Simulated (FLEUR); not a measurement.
Input

```
<?xml version="1.0" encoding="UTF-8" standalone="no"?>
<fleurInput fleurInputVersion="0.39">
   <comment>
      TiS                                                                                                 
   </comment>
   <calculationSetup>
      <cutoffs Kmax="4.0" Gmax="20.0" GmaxXC="20.0" numbands="0"/>
      <scfLoop itmax="60" minDistance="0.00001" maxIterBroyd="15" imix="Anderson" alpha="0.05" precondParam="0.0" spinf="2.0"/>
      <coreElectrons ctail="T" frcor="F" kcrel="0" coretail_lmax="0"/>
      <xcFunctional name="wign" relativisticCorrections="F"/>
      <magnetism jspins="2"/>
      <soc l_soc="F" theta="0.0" phi="0.0" spav="F"/>
      <expertModes spex="0" secvar="F"/>
      <geometryOptimization l_f="F" forcealpha="1.0" forcemix="BFGS" epsdisp="0.00001" epsforce="0.00001"/>
      <ldaU l_linMix="F" mixParam="0.05" spinf="1.0"/>
   </calculationSetup>
   <cell>
      <bzIntegration valenceElectrons="18.0" mode="hist" fermiSmearingEnergy="0.00183747">
         <kPointListSelection listName="default-1"/>
         <!-- k-points included here -->
         <xi:include xmlns:xi="http://www.w3.org/2001/XInclude" href="kpts.xml"> </xi:include>
      </bzIntegration>
      <!-- symmetry operations included here -->
      <xi:include xmlns:xi="http://www.w3.org/2001/XInclude" href="sym.xml"> </xi:include>
      <bulkLattice scale="1.0">
         <bravaisMatrix>
            <row-1>    6.0906145345076803     0.0000000000000000     0.0000000000000000</row-1>
            <row-2>   -3.0453072673483264     5.2746269116520494     0.0000000000000000</row-2>
            <row-3>    0.0000000000000000     0.0000000000000000     5.9972026428372596</row-3>
         </bravaisMatrix>
      </bulkLattice>
   </cell>
   <atomSpecies>
      <species name="Titanium (1.001" element="Ti" atomicNumber="22">
         <mtSphere radius="2.27" gridPoints="751" logIncrement="0.016"/>
         <atomicCutoffs lmax="6" lnonsphr="4"/>
         <electronConfig flipSpins="F">
            <coreConfig>(1s1/2) (2s1/2) (2p1/2) (2p3/2)</coreConfig>
            <valenceConfig>(3s1/2) (3p1/2) (3p3/2) (4s1/2) (3d3/2) (3d5/2)</valenceConfig>
            <stateOccupation state="(3d3/2)" spinUp="0.4" spinDown="0.4"/>
            <stateOccupation state="(3d5/2)" spinUp="1.1005" spinDown="0.0995"/>
         </electronConfig>
         <energyParameters s="4" p="4" d="3" f="4"/>
         <lo type="SCLO" l="0" n="3" eDeriv="0"/>
         <lo type="SCLO" l="1" n="3" eDeriv="0"/>
         <lo type="SCLO" l="1" n="3" eDeriv="1"/>
         <lo type="SCLO" l="2" n="3" eDeriv="2"/>
         <lo type="SCLO" l="3" n="4" eDeriv="2"/>
      </species>
      <species name="Sulfur (S)" element="S" atomicNumber="16">
         <mtSphere radius="2.01" gridPoints="665" logIncrement="0.017"/>
         <atomicCutoffs lmax="6" lnonsphr="4"/>
         <electronConfig flipSpins="F">
            <coreConfig>(1s1/2) (2s1/2) (2p1/2) (2p3/2)</coreConfig>
            <valenceConfig>(3s1/2) (3p1/2) (3p3/2)</valenceConfig>
            <stateOccupation state="(3p1/2)" spinUp="0.666667" spinDown="0.666667"/>
            <stateOccupation state="(3p3/2)" spinUp="1.333333" spinDown="1.333333"/>
         </electronConfig>
         <energyParameters s="3" p="3" d="3" f="4"/>
         <lo type="SCLO" l="0" n="3" eDeriv="2"/>
         <lo type="SCLO" l="1" n="3" eDeriv="2"/>
         <lo type="SCLO" l="2" n="3" eDeriv="2"/>
         <lo type="SCLO" l="3" n="4" eDeriv="2"/>
      </species>
   </atomSpecies>
   <atomGroups>
      <atomGroup species="Titanium (1.001">
         <relPos label="                   1">-1.000/3.000 1.000/3.000 .0000000000</relPos>
         <force calculate="T" relaxXYZ="TTT"/>
      </atomGroup>
      <atomGroup species="Sulfur (S)">
         <relPos label="                   2">.0000000000 .0000000000 1.000/2.000</relPos>
         <force calculate="T" relaxXYZ="TTT"/>
      </atomGroup>
   </atomGroups>
   <output dos="F" band="F" slice="F">
      <checks vchk="F" cdinf="F"/>
      <bandDOS minEnergy="-.5*Htr" maxEnergy="0.5*Htr" sigma="0.015" storeEVData="T"/>
      <vacuumDOS vacdos="F" integ="F" star="F" nstars="0" locx1="0.0" locy1="0.0" locx2="0.0" locy2="0.0" nstm="0" tworkf="0.0"/>
      <unfoldingBand unfoldBand="F" supercellX="1" supercellY="1" supercellZ="1"/>
      <plotting iplot="0" polar="F">
         <plot TwoD="T" vec1="  1.0  0.0  0.0" vec2="  0.0  1.0  0.0" vec3="  0.0  0.0  1.0" zero="  0.0  0.0  0.0" file="plot"/>
      </plotting>
      <chargeDensitySlicing numkpt="0" minEigenval="0.0" maxEigenval="0.0" nnne="0" pallst="F"/>
      <specialOutput eonly="F"/>
      <magneticCircularDichroism mcd="F" energyLo="-10.0" energyUp="0.0"/>
   </output>
  <!-- We include the file relax.xml here to enable relaxations (see documentation) -->
  <xi:include xmlns:xi="http://www.w3.org/2001/XInclude" href="relax.xml"> <xi:fallback/> </xi:include>
</fleurInput>
```

Launched as:

```sh
inpgen -f crystal.txt -profile fast; fleur
```

Below, planes, directions and counts refer to the conventional cell (a = 3.22 Å, b = 3.22 Å, c = 3.17 Å, α = 90.00°, β = 90.00°, γ = 120.00°).

Space group P-6m2; a structure from a database of computed crystals, not necessarily the ambient phase; spin-polarised.

These are results of FLEUR MaX-R8.1 (patched build s14), Kohn-Sham DFT of a periodic cell, Wigner, all-electron, not measurements.

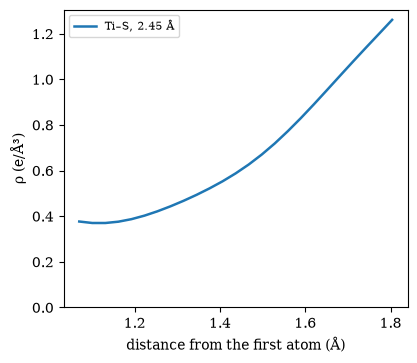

TiS. Electron density along straight lines between neighbouring atoms. The curves leave out the atomic cores.

### What can be read from the curves?

Ti–S (2.45 Å): ρ is about 0.4 e/Å³ halfway.

Cost: the Wigner single point behind this (2 atoms in its input) took 36 s on one thread of AMD EPYC 9R14 (Zen 4). The host was shared with other jobs.
